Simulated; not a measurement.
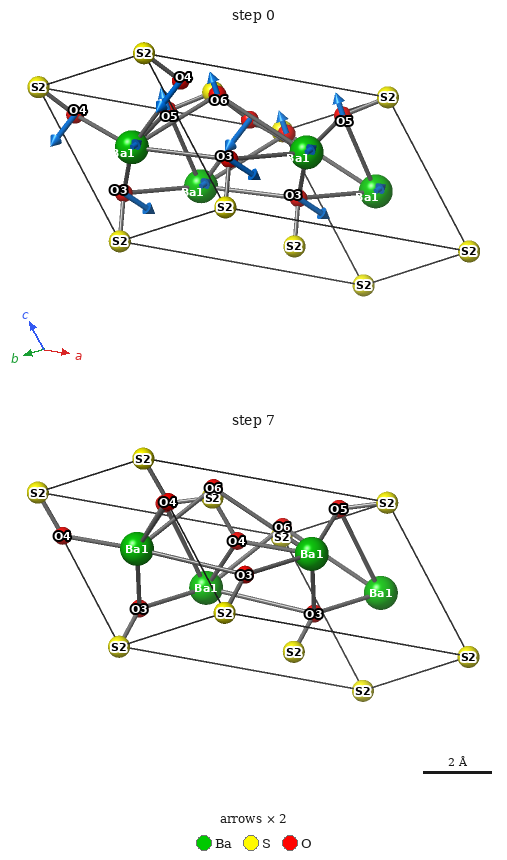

The structure of crystalline BaSO4 (set up in Cm) before (top) and after (bottom) a relaxation, at one scale. The blue arrows give the displacements, magnified 2 times.

A ball-and-stick model of the conventional cell (2 times the calculation's cell), seen from a free direction. Lengths and directions refer to the drawn axes.

Case: the unstable mode frozen in at +0.15 Å, atoms relaxed.

Theory: DFT PBE, scalar-relativistic, plane waves, PAW. Set-up: plane-wave cutoff 420 eV; k-point mesh 6 × 6 × 6; occupations gaussian; smearing width 0.05 eV; no spin polarisation; atoms relaxed in a fixed cell; force threshold 0.01 eV/Å; at most 60 steps.

> Summarise the run.

The atom that moves furthest is O4 (0.73 Å along [−2 0 −3]). Largest moves by element: O 0.73 Å, Ba 0.23 Å, S 0.03 Å. The cell doesn't change. Near-neighbour distances that change, for instance: Ba1–O4 3.231 → 4.167 Å, Ba1–O5 3.158 → 3.513 Å, Ba1–O3 3.160 → 3.471 Å, Ba1–O3 (another image) 2.938 → 2.668 Å. Among the angles between lasting bonds that change: Ba1–O3–S2 108.3° → 142.7°, Ba1–O3–Ba1 111.6° → 97.7°, Ba1–O4–Ba1 120.2° → 133.2°. The space group stays Cm (No. 8). Over 5 accepted moves (7 points after the start) the energy falls by 60.9 meV per atom. The largest force component goes from 0.32 to 0.0079 eV/Å. 2 steps only repeated the SCF at the same geometry.

Run time: the PBE relaxation behind this (6 atoms in its input) took 80 s of wall time on 2 threads of Arm Neoverse V1, with a peak memory of 0.45 GiB. Command: `dft run input.yaml --threads 2 --pin off --max-ram 5120MiB --backend cpu --events-out ev --progress --plain --runs-dir out`. The host was shared, and the program was a development build.
